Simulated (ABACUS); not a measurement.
## Energy of Ti along an even scaling of the cell

System: Ti (Im-3m, 1 atom in the cell).
Method: Kohn-Sham DFT of a periodic cell, PBE, PseudoDojo NC SR 0.4.1 PBE standard, no spin polarisation (ABACUS 3.10.1).

The 7 runs differ only in the geometry, by an even scaling of the cell at fixed fractional positions. The structure derives from an entry of the Crystallography Open Database.

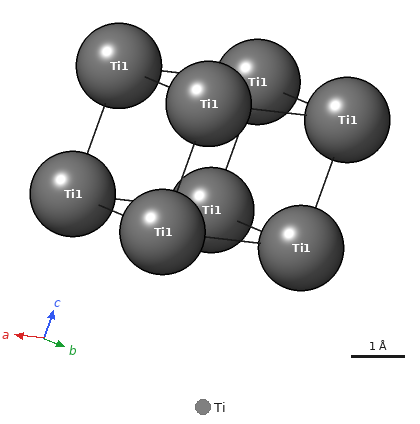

Figure 1. The structure of run 4 (spheres-only view of the cell of the calculation, seen at an oblique angle; atoms are numbered from 1 in the order of the input).

## Input file of run 4
```
INPUT_PARAMETERS
suffix              Ti
calculation         scf
basis_type          lcao
pseudo_dir          ./
orbital_dir         ./
symmetry            1
dft_functional      pbe
ecutwfc             100
pseudo_rcut         10
nspin               1
nbands              10
ks_solver           genelpa
smearing_method     fd
smearing_sigma      0.00367493
scf_thr             1e-07
scf_nmax            100
mixing_type         broyden
mixing_beta         0.7
cal_force           1
cal_stress          1
out_mul             1
out_chg             1
out_pot             2
out_elf             1
```

## File STRU of run 4
```
ATOMIC_SPECIES
Ti 47.8670 Ti.upf

NUMERICAL_ORBITAL
Ti_confined-atom_7au_3s2p2d1f.orb

LATTICE_CONSTANT
1.8897261246

LATTICE_VECTORS
-1.6410000000 1.6410000000 1.6410000000
1.6410000000 -1.6410000000 1.6410000000
1.6410000000 1.6410000000 -1.6410000000

ATOMIC_POSITIONS
Direct

Ti
0.0
1
0.0000000000 0.0000000000 0.0000000000 1 1 1
```

## File KPT of run 4
```
K_POINTS
0
Gamma
11 11 11 0 0 0
```

Command:
```bash
OMP_NUM_THREADS=1 mpirun -np 4 abacus > log
```

Run 3 differs from it as follows:
```diff
-out_chg             1
-out_pot             2
-out_elf             1
--1.6410000000 1.6410000000 1.6410000000
-1.6410000000 -1.6410000000 1.6410000000
-1.6410000000 1.6410000000 -1.6410000000
+-1.6299862453 1.6299862453 1.6299862453
+1.6299862453 -1.6299862453 1.6299862453
+1.6299862453 1.6299862453 -1.6299862453
```

## Results, with one run withheld

```csv
run,volume per atom (Å³),"free energy per atom, from the lowest run given (meV)",pressure (GPa)
1,16.616,7.48,4.67
2,16.969,0.00,2.16
3,17.323,?,?
4,17.676,0.45,−2.22
5,18.030,7.49,−4.13
6,18.383,18.57,−5.86
7,18.737,33.28,−7.44
```

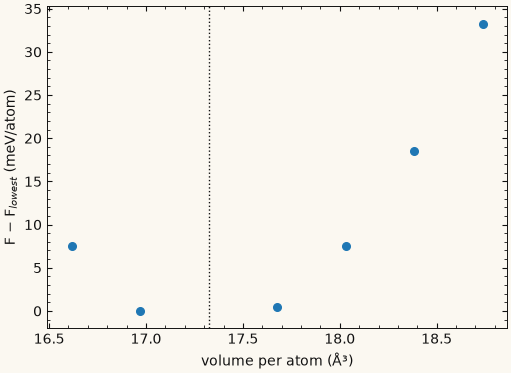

Figure 2. Free energy per atom of the runs given; the dotted line marks run 3.

Fit the runs given and predict run 3.

A cubic polynomial in V^(−2/3) (the Birch–Murnaghan form), fitted to the 6 runs given, misses them by at most 0.02 meV per atom. With x = V^(−2/3) − 0.14719 Å⁻², it reads F = 0.91865 − 2713.9 x + 5.9146e+05 x² − 8.173e+05 x³ (meV per atom). At run 3 it gives −2.19 meV per atom, and the run itself gives −2.14. The slope of the fit gives a pressure −dF/dV of −0.14 GPa there, and the run prints −0.14 GPa. The fit has its minimum at 17.301 Å³ per atom, where V d²F/dV² gives 108 GPa: the bulk modulus at this level, since symmetry fixes the shape and the positions.

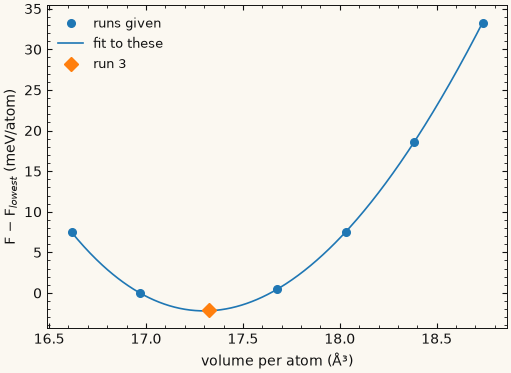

Figure 3. The fit and the withheld run.

## Some lines of the output (run 3)
```
[...]
                             Volume (A^3) = 17.3225
 E_Fermi        1.0043700487         13.6651555632
 E_Fermi        0.9551129671         12.9949785858
 E_Fermi        0.9707131416         13.2072298494
 E_Fermi        0.9707915725         13.2082969564
 E_Fermi        0.9708778000         13.2094701412
 E_Fermi        0.9708639767         13.2092820662
 E_Fermi        0.9708647045         13.2092919679
 E_KS(sigma->0) -118.6996117297      -1614.9910699119
 E_Fermi        0.9708648118         13.2092934283
 final etot is -1615.0018969 eV
 EFERMI = 13.209293428 eV
 TOTAL-PRESSURE: -1.421762 KBAR
 !FINAL_ETOT_IS -1615.0018969158770687 eV
```

Notes: Points of doubt noted for this run: home made orbitals.

Wall-clock times: PBE equation of state (6 runs), 3 to 3.4 s each; PBE single point, 3.6 s. They ran on 4 MPI ranks of AMD EPYC 7B13 (Zen 3). Each time covers all that its run computed. The hosts were shared, so the times are rough.
